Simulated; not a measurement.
## SiC: geometry relaxation (part 3 of 3)

The same run, continued: SiC (slab, 24 atoms in the cell); DFT PBE+D3(BJ), scalar-relativistic, plane waves, PAW, no spin polarisation; cutoff 420 eV, 6×6×1 k-mesh, Gaussian smearing of 0.05 eV. The structure derives from an entry of the Crystallography Open Database. The input holds or restrains some coordinates. It belongs to a series of runs on one base structure; here: clean slab, lower half held.

Output, continued
```
  k-point 2: bands = ["-16.0026", "-14.6616", "-14.6051", "-13.5139", "-13.5139", "-13.3716", "-12.4781", "-12.4781", "-12.3575", "-11.1321", "-10.2836", "-10.2836", "-9.0167", "-9.0167", "-8.2854", "-8.2854", "-8.2216", "-8.0105", "-7.4466", "-6.6509", "-6.6509", "-6.1420", "-5.9459", "-5.9459", "-5.1468", "-5.0378", "-5.0045", "-5.0045", "-4.8595", "-4.8595", "-4.3573", "-4.1992", "-3.7972", "-3.6157", "-3.6157", "-3.5529", "-3.3305", "-3.1796", "-2.6724", "-2.6724", "-2.4121", "-1.7865", "-1.1790", "-0.6330", "-0.4700", "-0.4244", "-0.2891", "-0.2891", "0.1304", "0.1304", "0.2632", "0.3764", "1.9178", "2.8425", "2.8425", "3.4226", "3.7165", "4.1249", "4.1249", "4.3024", "4.7216", "4.7216", "4.7478", "4.9251", "5.1952", "5.6282", "5.6282", "5.7260", "6.0195", "6.0708", "6.3645", "6.5221"]
  k-point 6: bands = ["-15.0906", "-15.0906", "-15.0906", "-13.7518", "-13.7518", "-13.7518", "-12.5762", "-12.0360", "-11.5048", "-11.5048", "-11.5048", "-9.7452", "-9.0462", "-8.5040", "-7.6047", "-7.6047", "-7.6047", "-7.5256", "-6.6177", "-6.6177", "-6.6177", "-6.4750", "-6.3941", "-5.7057", "-5.7057", "-5.7057", "-5.1154", "-4.6391", "-4.6391", "-4.6391", "-4.4902", "-4.4902", "-4.4902", "-3.8641", "-3.7965", "-3.7965", "-3.7965", "-3.2800", "-3.0675", "-3.0675", "-3.0675", "-1.8181", "-1.8181", "-1.8181", "-0.5372", "-0.1678", "-0.1678", "-0.1678", "0.2493", "0.2493", "0.2493", "0.3493", "3.4083", "3.6587", "3.6587", "3.6587", "3.7783", "4.4728", "4.4728", "4.4728", "4.4739", "5.0127", "5.0127", "5.0127", "5.7510", "5.7510", "5.7510", "6.3557", "6.3557", "6.3557", "6.7746", "6.7746"]
--- Relaxed structure (5 steps of the walk, 5 accepted, 0 SCFs on fresh bases) ---
  F+E_penalty+E_count = -10635.47265964 eV   max|allowed force component| = 3.700e-3 eV/Å
  atoms:
    - { symbol: C, position: [0.49999999999999994, 0.0, 0.3752902686] }
    - { symbol: C, position: [0.4999999999999999, 0.4999999999999999, 0.3752902686] }
    - { symbol: C, position: [0.0, 0.0, 0.3752902686] }
    - { symbol: C, position: [0.0, 0.49999999999999994, 0.3752902686] }
    - { symbol: Si, position: [0.16666666666666669, 0.8333333333333334, 0.40300354219999995] }
    - { symbol: Si, position: [0.16666666666666663, 0.3333333333333333, 0.40300354219999995] }
    - { symbol: Si, position: [0.6666666666666666, 0.8333333333333334, 0.40300354219999995] }
    - { symbol: Si, position: [0.6666666666666666, 0.3333333333333333, 0.40300354219999995] }
    - { symbol: C, position: [0.6666666666666666, 0.8333333333333334, 0.48614336319999996] }
    - { symbol: C, position: [0.6666666666666666, 0.3333333333333333, 0.48614336319999996] }
    - { symbol: C, position: [0.16666666666666669, 0.8333333333333334, 0.48614336319999996] }
    - { symbol: C, position: [0.16666666666666663, 0.3333333333333333, 0.48614336319999996] }
    - { symbol: Si, position: [0.33333333333333337, 0.6666666666666665, 0.5118384336735421] }
    - { symbol: Si, position: [0.33333333333333337, 0.16666666666666663, 0.5118384336735421] }
    - { symbol: Si, position: [0.8333333333333333, 0.6666666666666665, 0.5118384336735421] }
    - { symbol: Si, position: [0.8333333333333331, 0.16666666666666666, 0.5118384336735421] }
    - { symbol: C, position: [0.8333333333333333, 0.6666666666666665, 0.5985644320298755] }
    - { symbol: C, position: [0.8333333333333331, 0.16666666666666666, 0.5985644320298755] }
    - { symbol: C, position: [0.33333333333333337, 0.6666666666666665, 0.5985644320298755] }
    - { symbol: C, position: [0.33333333333333337, 0.16666666666666663, 0.5985644320298755] }
    - { symbol: Si, position: [0.4999999999999999, 0.4999999999999999, 0.6216781744637334] }
    - { symbol: Si, position: [0.49999999999999994, -4.770903430354657e-19, 0.6216781744637334] }
    - { symbol: Si, position: [0.0, 0.49999999999999994, 0.6216781744637334] }
    - { symbol: Si, position: [-1.0648898856948646e-18, -4.770903431435208e-19, 0.6216781744637334] }
```

Trajectory as extended XYZ (Å, eV, eV/Å), 4 of the 5 frames kept, from step=1 to step=5
```
24
Lattice="6.1500 0.0000 0.0000 -3.0750 5.3261 0.0000 0.0000 0.0000 22.6491" Properties=species:S:1:pos:R:3:forces:R:3 step=1 energy=-10635.23345
C     3.0750    0.0000    8.5000    0.0000   0.0000   2.4427
C     1.5375    2.6630    8.5000    0.0000   0.0000   2.4427
C     0.0000    0.0000    8.5000    0.0000   0.0000   2.4427
C    -1.5375    2.6630    8.5000    0.0000   0.0000   2.4427
Si   -1.5375    4.4384    9.1277    0.0000   0.0000  -3.1722
Si    0.0000    1.7754    9.1277    0.0000   0.0000  -3.1722
Si    1.5375    4.4384    9.1277    0.0000   0.0000  -3.1722
Si    3.0750    1.7754    9.1277    0.0000   0.0000  -3.1722
C     1.5375    4.4384   11.0107    0.0000   0.0000   1.1583
C     3.0750    1.7754   11.0107    0.0000   0.0000   1.1583
C    -1.5375    4.4384   11.0107    0.0000   0.0000   1.1583
C     0.0000    1.7754   11.0107    0.0000   0.0000   1.1583
Si    0.0000    3.5507   11.6384    0.0000   0.0000  -1.0084
Si    1.5375    0.8877   11.6384    0.0000   0.0000  -1.0084
Si    3.0750    3.5507   11.6384    0.0000   0.0000  -1.0084
Si    4.6125    0.8877   11.6384    0.0000   0.0000  -1.0084
C     3.0750    3.5507   13.5215    0.0000   0.0000   1.1670
C     4.6125    0.8877   13.5215    0.0000   0.0000   1.1670
C     0.0000    3.5507   13.5215    0.0000   0.0000   1.1670
C     1.5375    0.8877   13.5215    0.0000   0.0000   1.1670
Si    1.5375    2.6630   14.1491    0.0000   0.0000  -0.5875
Si    3.0750    0.0000   14.1491    0.0000   0.0000  -0.5875
Si   -1.5375    2.6630   14.1491    0.0000   0.0000  -0.5875
Si    0.0000    0.0000   14.1491    0.0000   0.0000  -0.5875
24
Lattice="6.1500 0.0000 0.0000 -3.0750 5.3261 0.0000 0.0000 0.0000 22.6491" Properties=species:S:1:pos:R:3:forces:R:3 step=2 energy=-10635.35623
C     3.0750    0.0000    8.5000    0.0000   0.0000   2.4420
C     1.5375    2.6630    8.5000    0.0000   0.0000   2.4420
C     0.0000    0.0000    8.5000    0.0000   0.0000   2.4420
C    -1.5375    2.6630    8.5000    0.0000   0.0000   2.4420
Si   -1.5375    4.4384    9.1277    0.0000   0.0000  -3.2781
Si    0.0000    1.7754    9.1277    0.0000   0.0000  -3.2781
Si    1.5375    4.4384    9.1277    0.0000   0.0000  -3.2781
Si    3.0750    1.7754    9.1277    0.0000   0.0000  -3.2781
C     1.5375    4.4384   11.0107    0.0000   0.0000   1.0199
C     3.0750    1.7754   11.0107    0.0000   0.0000   1.0199
C    -1.5375    4.4384   11.0107    0.0000   0.0000   1.0199
C     0.0000    1.7754   11.0107    0.0000   0.0000   1.0199
Si    0.0000    3.5507   11.6181    0.0000   0.0000  -0.6571
Si    1.5375    0.8877   11.6181    0.0000   0.0000  -0.6571
Si    3.0750    3.5507   11.6181    0.0000   0.0000  -0.6571
Si    4.6125    0.8877   11.6181    0.0000   0.0000  -0.6571
C     3.0750    3.5507   13.5195    0.0000   0.0000   0.8435
C     4.6125    0.8877   13.5195    0.0000   0.0000   0.8435
C     0.0000    3.5507   13.5195    0.0000   0.0000   0.8435
C     1.5375    0.8877   13.5195    0.0000   0.0000   0.8435
Si    1.5375    2.6630   14.1160    0.0000   0.0000  -0.3701
Si    3.0750    0.0000   14.1160    0.0000   0.0000  -0.3701
Si   -1.5375    2.6630   14.1160    0.0000   0.0000  -0.3701
Si    0.0000    0.0000   14.1160    0.0000   0.0000  -0.3701
24
Lattice="6.1500 0.0000 0.0000 -3.0750 5.3261 0.0000 0.0000 0.0000 22.6491" Properties=species:S:1:pos:R:3:forces:R:3 step=4 energy=-10635.47211
C     3.0750    0.0000    8.5000    0.0000   0.0000   2.4486
C     1.5375    2.6630    8.5000    0.0000   0.0000   2.4486
C     0.0000    0.0000    8.5000    0.0000   0.0000   2.4486
C    -1.5375    2.6630    8.5000    0.0000   0.0000   2.4486
Si   -1.5375    4.4384    9.1277    0.0000   0.0000  -3.4577
Si    0.0000    1.7754    9.1277    0.0000   0.0000  -3.4577
Si    1.5375    4.4384    9.1277    0.0000   0.0000  -3.4577
Si    3.0750    1.7754    9.1277    0.0000   0.0000  -3.4577
C     1.5375    4.4384   11.0107    0.0000   0.0000   1.0440
C     3.0750    1.7754   11.0107    0.0000   0.0000   1.0440
C    -1.5375    4.4384   11.0107    0.0000   0.0000   1.0440
C     0.0000    1.7754   11.0107    0.0000   0.0000   1.0440
Si    0.0000    3.5507   11.5951    0.0000   0.0000  -0.0118
Si    1.5375    0.8877   11.5951    0.0000   0.0000  -0.0118
Si    3.0750    3.5507   11.5951    0.0000   0.0000  -0.0118
Si    4.6125    0.8877   11.5951    0.0000   0.0000  -0.0118
C     3.0750    3.5507   13.5595    0.0000   0.0000   0.0139
C     4.6125    0.8877   13.5595    0.0000   0.0000   0.0139
C     0.0000    3.5507   13.5595    0.0000   0.0000   0.0139
C     1.5375    0.8877   13.5595    0.0000   0.0000   0.0139
Si    1.5375    2.6630   14.0875    0.0000   0.0000  -0.0368
Si    3.0750    0.0000   14.0875    0.0000   0.0000  -0.0368
Si   -1.5375    2.6630   14.0875    0.0000   0.0000  -0.0368
Si    0.0000    0.0000   14.0875    0.0000   0.0000  -0.0368
24
Lattice="6.1500 0.0000 0.0000 -3.0750 5.3261 0.0000 0.0000 0.0000 22.6491" Properties=species:S:1:pos:R:3:forces:R:3 step=5 energy=-10635.47266
C     3.0750    0.0000    8.5000    0.0000   0.0000   2.4474
C     1.5375    2.6630    8.5000    0.0000   0.0000   2.4474
C     0.0000    0.0000    8.5000    0.0000   0.0000   2.4474
C    -1.5375    2.6630    8.5000    0.0000   0.0000   2.4474
Si   -1.5375    4.4384    9.1277    0.0000   0.0000  -3.4660
Si    0.0000    1.7754    9.1277    0.0000   0.0000  -3.4660
Si    1.5375    4.4384    9.1277    0.0000   0.0000  -3.4660
Si    3.0750    1.7754    9.1277    0.0000   0.0000  -3.4660
C     1.5375    4.4384   11.0107    0.0000   0.0000   1.0201
C     3.0750    1.7754   11.0107    0.0000   0.0000   1.0201
C    -1.5375    4.4384   11.0107    0.0000   0.0000   1.0201
C     0.0000    1.7754   11.0107    0.0000   0.0000   1.0201
Si    0.0000    3.5507   11.5927    0.0000   0.0000  -0.0014
Si    1.5375    0.8877   11.5927    0.0000   0.0000  -0.0014
Si    3.0750    3.5507   11.5927    0.0000   0.0000  -0.0014
Si    4.6125    0.8877   11.5927    0.0000   0.0000  -0.0014
C     3.0750    3.5507   13.5570    0.0000   0.0000   0.0035
C     4.6125    0.8877   13.5570    0.0000   0.0000   0.0035
C     0.0000    3.5507   13.5570    0.0000   0.0000   0.0035
C     1.5375    0.8877   13.5570    0.0000   0.0000   0.0035
Si    1.5375    2.6630   14.0805    0.0000   0.0000  -0.0037
Si    3.0750    0.0000   14.0805    0.0000   0.0000  -0.0037
Si   -1.5375    2.6630   14.0805    0.0000   0.0000  -0.0037
Si    0.0000    0.0000   14.0805    0.0000   0.0000  -0.0037
```

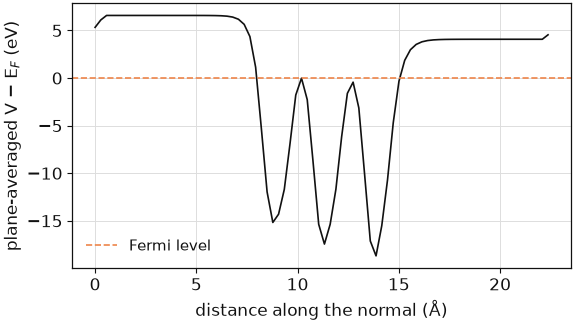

*Plane average of the electrostatic potential energy of an electron across the cell, from the Fermi level.*

The vacuum level lies 4.08 eV above the Fermi level on the upper side and 6.58 eV on the lower.

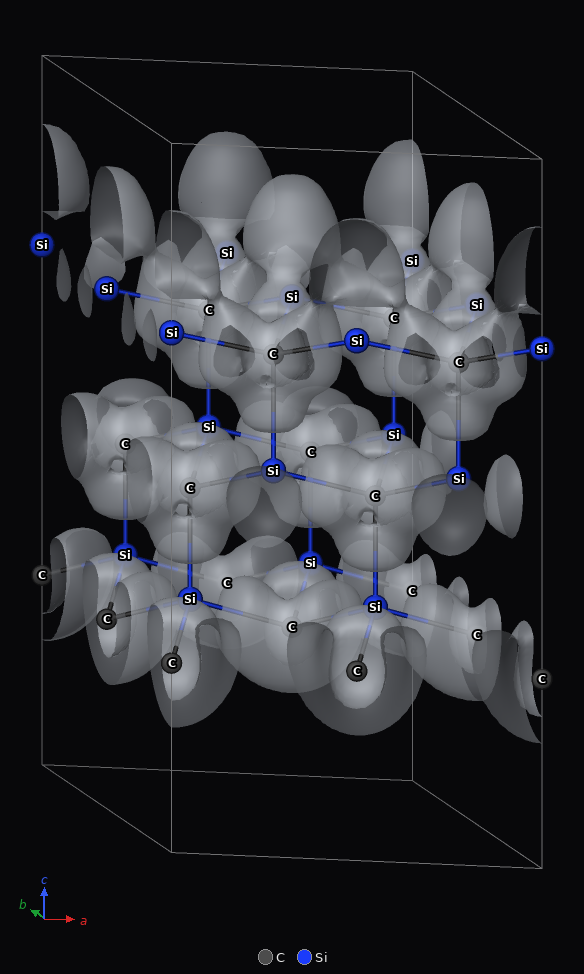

*Isosurface of the ELF at 0.7 (grey), seen slightly off an axis. Only the valence region is drawn (cores and ρ < 0.01 e/Å³ removed). Sticks mark near contacts.*

Profiles from the grid: Si–C (1.85 Å): the ELF peaks at about 0.90 between the atoms (a shared electron pair). Si–C (1.96 Å): the ELF peaks at about 0.90 between the atoms, which marks localised, shared-pair bonding. In a PAW calculation such maps are meaningful between the atoms, not at the nuclei.

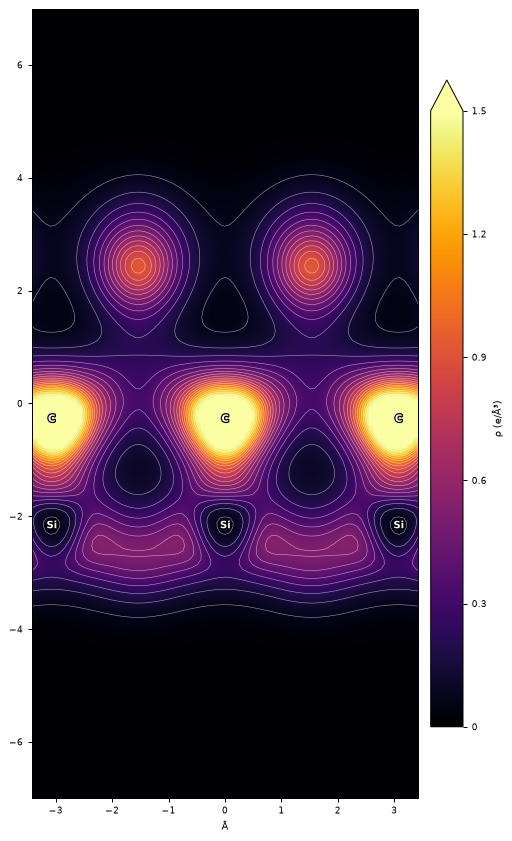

*Valence pseudo-density on the (100) plane of the calculation cell, a cut from vacuum to vacuum.*

The section cuts through Si and C sites. The density dies away to nearly zero in the vacuum.

This output came from the following input.

Input file
```yaml
crystal:
  lattice:
    - [6.1499993395, 0.0, 0.0]
    - [-3.0749996698, 5.3260556613, 0.0]
    - [0.0, 0.0, 22.6491351126]
  atoms:
    - { symbol: C, position: [0.5, 0.0, 0.3752902686] }
    - { symbol: C, position: [0.5, 0.5, 0.3752902686] }
    - { symbol: C, position: [0.0, 0.0, 0.3752902686] }
    - { symbol: C, position: [0.0, 0.5, 0.3752902686] }
    - { symbol: Si, position: [0.1666666667, 0.8333333333, 0.4030035422] }
    - { symbol: Si, position: [0.1666666667, 0.3333333333, 0.4030035422] }
    - { symbol: Si, position: [0.6666666667, 0.8333333333, 0.4030035422] }
    - { symbol: Si, position: [0.6666666667, 0.3333333333, 0.4030035422] }
    - { symbol: C, position: [0.6666666667, 0.8333333333, 0.4861433632] }
    - { symbol: C, position: [0.6666666667, 0.3333333333, 0.4861433632] }
    - { symbol: C, position: [0.1666666667, 0.8333333333, 0.4861433632] }
    - { symbol: C, position: [0.1666666667, 0.3333333333, 0.4861433632] }
    - { symbol: Si, position: [0.3333333333, 0.6666666667, 0.5138566368] }
    - { symbol: Si, position: [0.3333333333, 0.1666666667, 0.5138566368] }
    - { symbol: Si, position: [0.8333333333, 0.6666666667, 0.5138566368] }
    - { symbol: Si, position: [0.8333333333, 0.1666666667, 0.5138566368] }
    - { symbol: C, position: [0.8333333333, 0.6666666667, 0.5969964578] }
    - { symbol: C, position: [0.8333333333, 0.1666666667, 0.5969964578] }
    - { symbol: C, position: [0.3333333333, 0.6666666667, 0.5969964578] }
    - { symbol: C, position: [0.3333333333, 0.1666666667, 0.5969964578] }
    - { symbol: Si, position: [0.5, 0.5, 0.6247097314] }
    - { symbol: Si, position: [0.5, 0.0, 0.6247097314] }
    - { symbol: Si, position: [0.0, 0.5, 0.6247097314] }
    - { symbol: Si, position: [0.0, 0.0, 0.6247097314] }
basis:
  ecutwfc: 420
kpoints:
  mp_grid: { grid: [6, 6, 1] }
hamiltonian:
  xc: pbe
  dispersion: d3bj
scf:
  occupations: { method: gaussian, width: 0.05 }
output:
  forces: true
  eigenvalues: true
  write_density: true
  write_potential: true
  elf: true
  volumetric_format: npy
relax:
  adjacent_minimum: "off"
  f_tol: 0.03
  max_steps: 70
  constraints: [{ sites: [0, 1, 2, 3, 4, 5, 6, 7, 8, 9, 10, 11] }]
efield:
  axis: 3
  dipole_correction: true
  ramp_width: 0.04
```

Run as:
```bash
dft run input.yaml --threads 4 --pin off --max-ram 10240MiB --backend cpu --events-out ev --progress --plain --runs-dir out
```

Summary

| quantity | value |
| --- | --- |
| outcome | converged under the restraints of the input |
| electrons treated | 96 |
| free energy | −10635.4727 eV |
| work function, top face | 4.08 eV |
| work function, bottom face | 6.58 eV |
| Fermi energy | −0.056 eV |
| gap on the k-point mesh | none (metallic) |
| final volume | 741.88 Å³ |
| work function (upper face) | 4.08 eV |
| largest force (length of the vector) at the end, held atoms and coordinates included | 3.466 eV/Å |
| hardware | 4 threads of AMD EPYC (Zen 5), 32 GiB of memory available, shared host |
| wall time | 21 s (CPU time 81 s) |
| peak memory | 1.6 GiB |

Warnings of the run: the exchange-correlation potential is rough where the density is thin.
